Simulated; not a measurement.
**Field-gradient calculation of Zr7ScO16 (part 2 of 4)**

Zr7ScO16 (defect cell, 24 atoms in the cell); DFT, PBE, plane waves, PAW, Ueff = 4 eV on Zr d, spin-polarised; cutoff 420 eV, 3×3×3 k-mesh, Fermi–Dirac smearing of 0.01 eV, collinear spins. The structure derives from a Materials Project entry.

Geometry of the input (Å; fractional positions):
```
0.0000  5.0901  5.0901
5.0901  0.0000  5.0901
5.0901  5.0901  0.0000
Sc 0.0000  0.0000  0.0000
Zr 0.0000  -0.0000  0.5000
Zr 0.0000  0.5000  -0.0000
Zr 0.0000  0.5000  0.5000
Zr 0.5000  0.0000  -0.0000
Zr 0.5000  0.0000  0.5000
Zr 0.5000  0.5000  -0.0000
Zr 0.5000  0.5000  0.5000
O  0.1250  0.1250  0.1250
O  0.1250  0.1250  0.6250
O  0.1250  0.6250  0.1250
O  0.1250  0.6250  0.6250
O  0.6250  0.1250  0.1250
O  0.6250  0.1250  0.6250
O  0.6250  0.6250  0.1250
O  0.6250  0.6250  0.6250
O  0.3750  0.3750  0.3750
O  0.3750  0.3750  0.8750
O  0.3750  0.8750  0.3750
O  0.3750  0.8750  0.8750
O  0.8750  0.3750  0.3750
O  0.8750  0.3750  0.8750
O  0.8750  0.8750  0.3750
O  0.8750  0.8750  0.8750
```

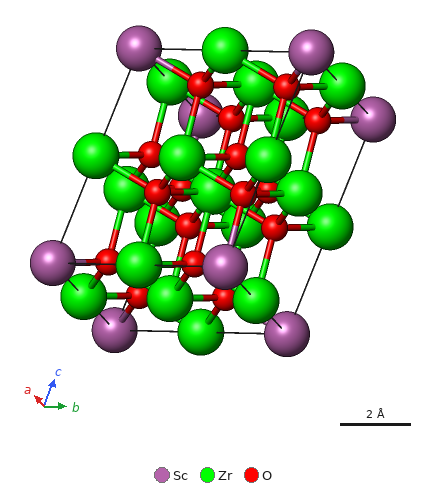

**Figure 1.** The structure as given in the input (ball-and-stick view of the cell of the calculation, seen at an oblique angle).

Output, continued:
```
SCF iter   1: F=—  HF=-40519.362427 eV  |F-HF|=—  |Δ(HF+E_count)|=         —  Δρ=3.77e-2 (↑3.53e-2 ↓3.77e-2)  dr2=1.39e1  dr2_m=2.85e-1  M=0.016 μB ∫|m|=0.185 μB  β_m=0.30  ethr=3.10e-3  ⟨swp⟩=4.5  Hψ=3395  notcnv=0  defer=29
preconditioner: auto → Resta (q_TF=auto, 2.585 Å⁻¹)  ε∞=4.0  [insulator: Δε(μ)=0.201 eV  Ē_g=17.389 eV  σ=0.010 eV  W_gap=0.71  n_scr=64 (ndim 8)  ℏωp=30.2 eV  f_vac=0.000  D(μ)=8.28/eV (n_scr^D=58)  ε∞_Penn≈4.0]
spin=Collinear: Resta preconditioning applied to the charge; magnetization (m = ρ↑ − ρ↓) channel mixes plain (no charge-response kernel on spin).
SCF iter   2: F=—  HF=-40517.698124 eV  |F-HF|=—  |Δ(HF+E_count)|=    1.66e0  Δρ=2.36e-2 (↑2.16e-2 ↓2.36e-2)  dr2=4.50e0  dr2_m=1.47e-1  M=0.005 μB ∫|m|=0.149 μB  β_m=0.30  ethr=3.10e-3  ⟨swp⟩=2.0  Hψ=1544  notcnv=0  defer=115
SCF iter   3: F=—  HF=-40517.579661 eV  |F-HF|=—  |Δ(HF+E_count)|=   1.18e-1  Δρ=1.45e-2 (↑1.38e-2 ↓1.45e-2)  dr2=1.08e0  dr2_m=7.74e-2  M=-0.002 μB ∫|m|=0.115 μB  β_m=0.30  ethr=2.35e-3  ⟨swp⟩=2.8  Hψ=1449  notcnv=0  defer=116
SCF iter   4: F=—  HF=-40517.761081 eV  |F-HF|=—  |Δ(HF+E_count)|=   1.81e-1  Δρ=5.65e-3 (↑5.65e-3 ↓3.99e-3)  dr2=7.93e-2  dr2_m=4.09e-2  M=-0.006 μB ∫|m|=0.085 μB  β_m=0.30  ethr=5.64e-4  ⟨swp⟩=3.5  Hψ=1818  notcnv=0  defer=121
SCF iter   5: F=—  HF=-40517.827644 eV  |F-HF|=—  |Δ(HF+E_count)|=   6.66e-2  Δρ=3.91e-3 (↑3.91e-3 ↓3.10e-3)  dr2=3.03e-2  dr2_m=2.11e-2  M=-0.009 μB ∫|m|=0.069 μB  β_m=0.30  ethr=4.15e-5  ⟨swp⟩=3.8  Hψ=1476  notcnv=0  defer=118
SCF iter   6: F=—  HF=-40517.876183 eV  |F-HF|=—  |Δ(HF+E_count)|=   4.85e-2  Δρ=2.54e-3 (↑2.02e-3 ↓2.54e-3)  dr2=4.91e-3  dr2_m=1.09e-2  M=-0.011 μB ∫|m|=0.057 μB  β_m=0.30  ethr=1.59e-5  ⟨swp⟩=4.1  Hψ=1747  notcnv=0  defer=118
SCF iter   7: F=—  HF=-40517.895595 eV  |F-HF|=—  |Δ(HF+E_count)|=   1.94e-2  Δρ=1.61e-3 (↑1.61e-3 ↓1.51e-3)  dr2=8.23e-4  dr2_m=5.74e-3  M=-0.011 μB ∫|m|=0.047 μB  β_m=0.30  ethr=2.57e-6  ⟨swp⟩=3.5  Hψ=1802  notcnv=0  defer=118
Mixer restart at iter 7: flushing history
spin-set hold released at iteration 7 (site moments contracting): the magnetisation degrees of freedom join the quasi-Newton model from the next iteration; the mixer history was flushed
SCF iter   8: F=—  HF=-40517.903696 eV  |F-HF|=—  |Δ(HF+E_count)|=   8.10e-3  Δρ=1.16e-3 (↑1.16e-3 ↓1.10e-3)  dr2=4.63e-4  dr2_m=3.01e-3  M=-0.012 μB ∫|m|=0.039 μB  β_m=0.65  ethr=4.31e-7  ⟨swp⟩=2.2  Hψ=1320  notcnv=0  defer=118
SCF iter   9: F=—  HF=-40517.913122 eV  |F-HF|=—  |Δ(HF+E_count)|=   9.43e-3  Δρ=1.27e-4 (↑1.05e-4 ↓1.27e-4)  dr2=1.02e-4  dr2_m=1.21e-5  M=-0.010 μB ∫|m|=0.015 μB  β_m=0.72  ethr=2.42e-7  ⟨swp⟩=3.2  Hψ=1858  notcnv=0  defer=118
SCF iter  10: F=—  HF=-40517.913153 eV  |F-HF|=—  |Δ(HF+E_count)|=   3.11e-5  Δρ=8.11e-5 (↑8.11e-5 ↓5.13e-5)  dr2=3.67e-5  dr2_m=3.74e-6  M=-0.007 μB ∫|m|=0.011 μB  β_m=0.79  ethr=5.37e-8  ⟨swp⟩=2.0  Hψ=1352  notcnv=0  defer=118
SCF iter  11: F=—  HF=-40517.913169 eV  |F-HF|=—  |Δ(HF+E_count)|=   1.60e-5  Δρ=2.85e-5 (↑2.29e-5 ↓2.85e-5)  dr2=3.65e-6  dr2_m=8.29e-7  M=-0.005 μB ∫|m|=0.007 μB  β_m=0.90  ethr=1.92e-8  ⟨swp⟩=2.0  Hψ=1413  notcnv=0  defer=118
SCF iter  12: F=—  HF=-40517.913174 eV  |F-HF|=—  |Δ(HF+E_count)|=   4.53e-6  Δρ=1.77e-5 (↑1.43e-5 ↓1.77e-5)  dr2=1.31e-6  dr2_m=2.77e-7  M=-0.003 μB ∫|m|=0.004 μB  β_m=0.89  ethr=1.91e-9  ⟨swp⟩=2.0  Hψ=1346  notcnv=0  defer=118
SCF iter  13: F=—  HF=-40517.913174 eV  |F-HF|=—  |Δ(HF+E_count)|=   2.74e-7  Δρ=1.25e-5 (↑1.25e-5 ↓9.51e-6)  dr2=5.36e-7  dr2_m=1.54e-7  M=-0.002 μB ∫|m|=0.003 μB  β_m=0.90  ethr=6.84e-10  ⟨swp⟩=2.0  Hψ=1346  notcnv=0  defer=118
iter 14 did not close the SCF: its close was put off for a magnetic moment that had not settled (scf_convergence_deferred on its scf_iter line)
SCF iter  14: F=-40517.913174 eV  HF=-40517.913174 eV  |F-HF|=1.30e-8  |Δ(HF+E_count)|=   5.88e-8  Δρ=5.81e-6 (↑5.81e-6 ↓5.10e-6)  dr2=4.64e-8  dr2_m=6.25e-8  M=-0.001 μB ∫|m|=0.002 μB  β_m=0.95  ethr=5.24e-11  ⟨swp⟩=14.5  Hψ=6598  notcnv=0
iter 15 did not close the SCF: its close was put off for a magnetic moment that had not settled (scf_convergence_deferred on its scf_iter line)
SCF iter  15: F=-40517.913174 eV  HF=-40517.913174 eV  |F-HF|=2.04e-10  |Δ(HF+E_count)|=   5.56e-8  Δρ=2.52e-6 (↑2.46e-6 ↓2.52e-6)  dr2=7.72e-9  dr2_m=1.31e-8  M=-0.001 μB ∫|m|=0.001 μB  β_m=0.97  ethr=2.43e-11  ⟨swp⟩=6.5  Hψ=5330  notcnv=0
iter 16 did not close the SCF: its close was put off for a magnetic moment that had not settled (scf_convergence_deferred on its scf_iter line)
SCF iter  16: F=-40517.913174 eV  HF=-40517.913174 eV  |F-HF|=5.38e-10  |Δ(HF+E_count)|=   1.48e-8  Δρ=6.28e-7 (↑6.28e-7 ↓3.40e-7)  dr2=5.70e-10  dr2_m=4.43e-10  M=-0.000 μB ∫|m|=0.000 μB  β_m=0.98  ethr=4.04e-12  ⟨swp⟩=5.1  Hψ=5065  notcnv=0
SCF iter  17: F=-40517.913174 eV  HF=-40517.913174 eV  |F-HF|=5.82e-11  |Δ(HF+E_count)|=   1.16e-9  Δρ=7.10e-8 (↑6.97e-8 ↓7.10e-8)  dr2=1.92e-11  dr2_m=7.00e-12  M=-0.000 μB ∫|m|=0.000 μB  ethr=1.00e-12  ⟨swp⟩=4.4  Hψ=4346  notcnv=0
SCF 1 converged in 17 iterations: F = -40517.913174 eV  dr2 = 1.92e-11
  greatest PAW one-centre occupation: 0.998 electrons in one spin orbital (limit 2), on the Sc atom at site 0 (counted from 0), in its partial waves of l = 0
WARN: the starting moments were not kept: the SCF closed with an absolute magnetisation of 1.1e-5 μB, where they sum to 1 μB in size (1 site). That is at most 0.1 of that sum. Measured as dr2_m measures the in/out step, that magnetisation stands 9.9e-12 eV from none, at or under the dr2_threshold of 1.0e-7 eV: it is no larger than a step whose dr2_m would equal this threshold. The system may hold no moment; this SCF shows only that its start led to no more than that. To try another start: raise the starting moments (crystal.atoms[].spin, magnetization.per_species, magnetization.initial_magnetization, or on a non-collinear deck that types none of these the spinor_matrix: blocks that start its atoms; where the total moment is fixed, keep their sum and leave initial_magnetization as it is; typed ones take the place of any that the run laid by itself, positive ones on a crystal's lanthanoids without a Hubbard term where scf.initial_density.shell_occupations: [] is typed) or, if the notice of its spin-set hold's release reads "site moments contracting" or "site moments show no strong build", lengthen the hold (scf.mixing.spin_hold: { on: { confirm: 4 } }). Each may lead to a state that holds a moment. A second SCF, from the converged charge density, with the starting moments and any scf.initial_density.shell_occupations laid on it anew, would have followed, and was not run: the deck does not ask for one (magnetization.retry_lost_moments is false, the default). To let it run, set magnetization.retry_lost_moments: true and run the deck again, where that key's refused combinations let it; where memory then withholds it, that run's warning says so.
SCF converged after 17 iterations
Magnetization: -0.0000 μB (95.5000 up, 95.5000 down)
Absolute magnetization: 0.0000 μB (∫|ρ↑−ρ↓|, with the PAW one-centre terms)
Spin contamination: 0.0000 ħ² per cell (⟨S²⟩ above its minimum at these occupations)
Per-site moments (μB) at R_I (Å): [(2.0118984941736942e-7, 0.909190267301744), (8.852990327133867e-8, 0.909190267301744), (8.852990359460874e-8, 0.909190267301744), (8.852990357746739e-8, 0.909190267301744), (8.852990342429518e-8, 0.909190267301744), (8.852990338157764e-8, 0.909190267301744), (8.852990354212985e-8, 0.909190267301744), (-2.191095963592864e-8, 0.909190267301744), (-7.656583574446324e-7, 0.9091902673017446), (-7.65658357432221e-7, 0.9091902673017442), (-7.656583574670343e-7, 0.9091902673017442), (-3.184914508673294e-7, 0.909190267301744), (-7.656583574556385e-7, 0.9091902673017442), (-3.184914508764538e-7, 0.909190267301744), (-3.184914508760003e-7, 0.909190267301744), (-3.1849145084300425e-7, 0.909190267301744), (-3.184914509396916e-7, 0.9091902673017446), (-3.1849145095406986e-7, 0.9091902673017442), (-3.1849145089871043e-7, 0.9091902673017442), (-7.656583574937599e-7, 0.909190267301744), (-3.1849145092712e-7, 0.9091902673017442), (-7.65658357539366e-7, 0.909190267301744), (-7.656583574639813e-7, 0.909190267301744), (-7.656583574840853e-7, 0.909190267301744)]
Free energy (F): -40517.913174 eV
Harris-Foulkes:  -40517.913174 eV  (|F-HF|=5.82e-11)
Internal energy: -40517.910675 eV  (E = F + TS)
E sigma→0 (E₀):  -40517.911924 eV
Entropy (-TS):   -0.002499 eV (-0.104 meV/atom)
Fermi energy:    11.860673 eV
--- Per-component energies (eV) ---
  E_band       = -552.070190
  E_kinetic    = 5436.117059
  E_local      = -9311.838770  (includes V_loc(G=0)·N_el)
  E_nonlocal   = 1367.107469
  E_hartree    = 3089.719033
  E_xc         = -2441.541565
  E_vxc        = -3004.808350  (∫ρ·V_xc dr)
  E_hubbard    = 21.511932  (on-site DFT+U / exact-exchange correction)
  E_vhub       = 15.468481  (the Hubbard potential's part of the band-sum identity)
  E_paw        = -24151.079295  (= ΣΔE_a)
  E_vpaw       = -1233.594609  (= ΣTr[D̂ρ^β])
  E_aug_tail   = 0.040268  (compensation charges beyond the density's cutoff)
  E_ewald      = -14527.946807
  E_smearing   = -0.002499  (= −TS)
  E_closure    = -0.000000  (closes the sum)
  Σ components = -40517.913174   (vs F -40517.913174, Δ=0.00e0)
--- Forces (eV/Å), atoms counted from 1 ---
  atom   1  Sc    -0.00000000     0.00000000     0.00000000
  atom   2  Zr     0.00000000    -0.00000000    -0.00000000
  atom   3  Zr     0.00000000    -0.00000000    -0.00000000
  atom   4  Zr     0.00000000    -0.00000000     0.00000000
  atom   5  Zr     0.00000000     0.00000000     0.00000000
  atom   6  Zr     0.00000000    -0.00000000    -0.00000000
  atom   7  Zr     0.00000000    -0.00000000     0.00000000
  atom   8  Zr     0.00000000    -0.00000000    -0.00000000
  atom   9  O      0.18803574     0.18803574     0.18803574
  atom  10  O     -0.18803574    -0.18803574     0.18803574
  atom  11  O     -0.18803574     0.18803574    -0.18803574
  atom  12  O     -0.09912256     0.09912256     0.09912256
  atom  13  O      0.18803574    -0.18803574    -0.18803574
  atom  14  O      0.09912256    -0.09912256     0.09912256
  atom  15  O      0.09912256     0.09912256    -0.09912256
  atom  16  O     -0.09912256    -0.09912256    -0.09912256
  atom  17  O      0.09912256     0.09912256     0.09912256
  atom  18  O     -0.09912256    -0.09912256     0.09912256
  atom  19  O     -0.09912256     0.09912256    -0.09912256
  atom  20  O     -0.18803574     0.18803574     0.18803574
  atom  21  O      0.09912256    -0.09912256    -0.09912256
  atom  22  O      0.18803574    -0.18803574     0.18803574
  atom  23  O      0.18803574     0.18803574    -0.18803574
  atom  24  O     -0.18803574    -0.18803574    -0.18803574
  max |Σ_I F_I| component: 1.94e-16 eV/Å
--- Stress (GPa, compression-positive) ---
        7.905021      -0.000000      -0.000000
       -0.000000       7.905021       0.000000
       -0.000000       0.000000       7.905021
  P = ⅓ Tr σ = 7.9050 GPa (79.050 kbar)
```

Time and hardware: the run behind this (24 atoms in its input) needed 67 s of wall time on one thread (processor not recorded). Command: `dft run input.yaml --threads 1 --pin off --max-ram 3072MiB --backend cpu --events-out ev --progress --plain --runs-dir out`. The program was a development build.
